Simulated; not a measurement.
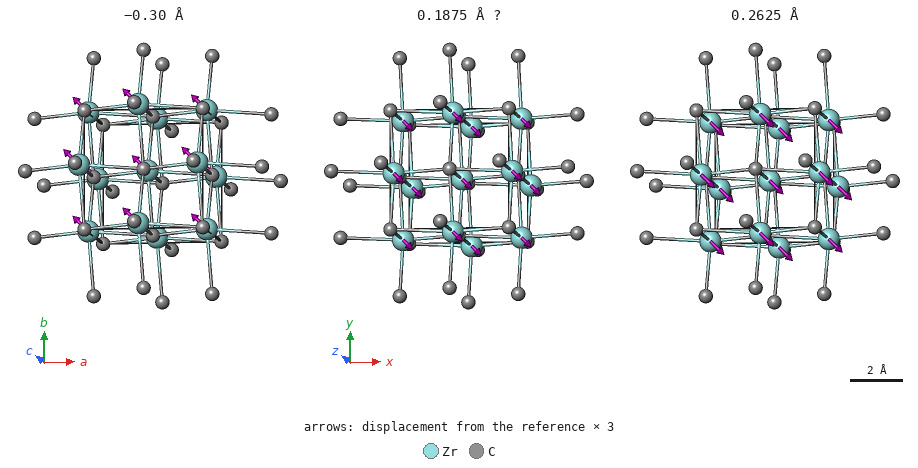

A scan of crystalline ZrC (Fm-3m): the whole Zr sublattice is shifted rigidly, along Cartesian [1 -1 0], all else fixed. Style: ball-and-stick. Shown: the conventional cell (4 times the calculation's cell), along the c axis, with a slight tilt. Purple arrows: displacements from the reference. Lengths and directions refer to the drawn axes.

Computed with an electronic-structure code, DFT PBE, scalar-relativistic, plane waves, PAW. Settings: plane-wave cutoff 420 eV; k-point mesh 18 × 18 × 18; occupations gaussian; smearing width 0.15 eV; no spin polarisation. Energies (free energies at the smearing named) are counted from the cell as listed in its source, which wasn't relaxed.

| displacement (Å) | energy change (meV/cell) |
| --- | --- |
| −0.3000 | 303 |
| −0.1500 | 75 |
| 0.0000 | 0 |
| 0.0375 | 5 |
| 0.0750 | 19 |
| 0.1125 | 43 |
| 0.1875 | ? |
| 0.2250 | 168 |
| 0.2625 | 230 |

**Estimate the missing energy from the other rows, and compare with the calculation.**

A straight line between the two neighbours gives 126 meV/cell. A cubic through the four nearest rows (0.0750, 0.1125, 0.2250, 0.2625) gives, with Lagrange weights, (−0.2000)(19) + (0.5000)(43) + (1.0000)(168) + (−0.3000)(230) = 117 meV/cell. The calculation gives 116 meV/cell, so the cubic is 1 meV/cell too high and the straight line 10 meV/cell too high, as the curve bends upwards here.

The whole profile:

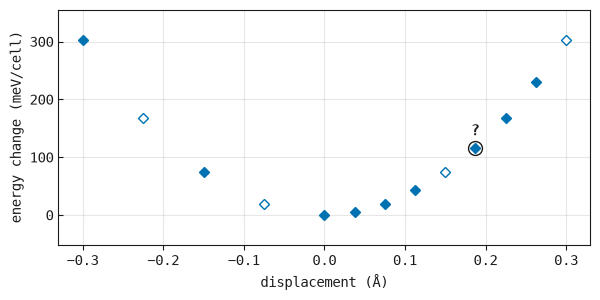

Time and hardware: 9 of the runs behind this (PBE single point; inputs of 2 atoms) needed 3.9 to 26 s of wall time each (median 18 s), on one thread of Arm Neoverse V2. Launch command: `dft run input.yaml --threads 1 --pin off --max-ram 2560MiB --backend cpu --events-out ev --progress --plain --runs-dir out`. The hosts were shared, so the times are rough. The program was a development build.
